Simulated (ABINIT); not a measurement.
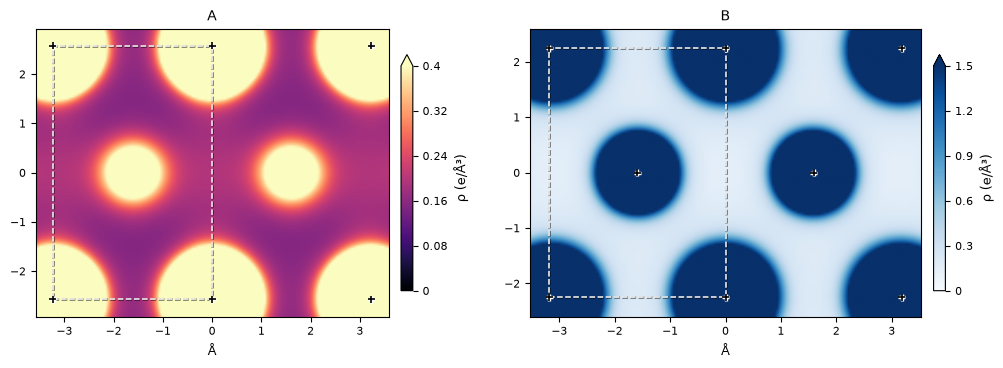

The valence pseudo-density of 2 systems, each on a plane through atoms (crosses mark nuclei in the plane).

Method: Kohn-Sham DFT of a periodic cell, PBEsol, JTH PAW PBE v2.0 (ABINIT).

System 1: Zr, the (100) plane of the conventional cell. Space group P6₃/mmc; computed pressure about −3 GPa in this cell.

System 2: TiPd, the (011) plane of the conventional cell. Space group Pm-3m; computed pressure about −7 GPa in this cell.

```
Pd Ti
1.0
     3.18000    0.00000    0.00000
     0.00000    3.18000    0.00000
     0.00000    0.00000    3.18000
Pd Ti
1 1
Direct
  0.00000 0.00000 0.00000
  0.50000 0.50000 0.50000
```

> Match each panel to its system.

Panel A is system 1, Zr: the plane holds Zr. Zr–Zr (3.23 Å): ρ at the midpoint is about 0.17 e/Å³. Panel B is system 2, TiPd: the plane holds Pd and Ti. Ti–Pd (2.75 Å): the density is about 0.27 e/Å³ at the midpoint.

Cost: of two timed runs behind this (PBEsol single point; inputs of 2 atoms), the shorter took 9.5 s of wall time and the longer 2.1 min, on one thread of Arm Neoverse N1 or Arm Neoverse V2. Launch command: `abinit run.abi > log 2>&1`. The hosts were shared with other jobs.
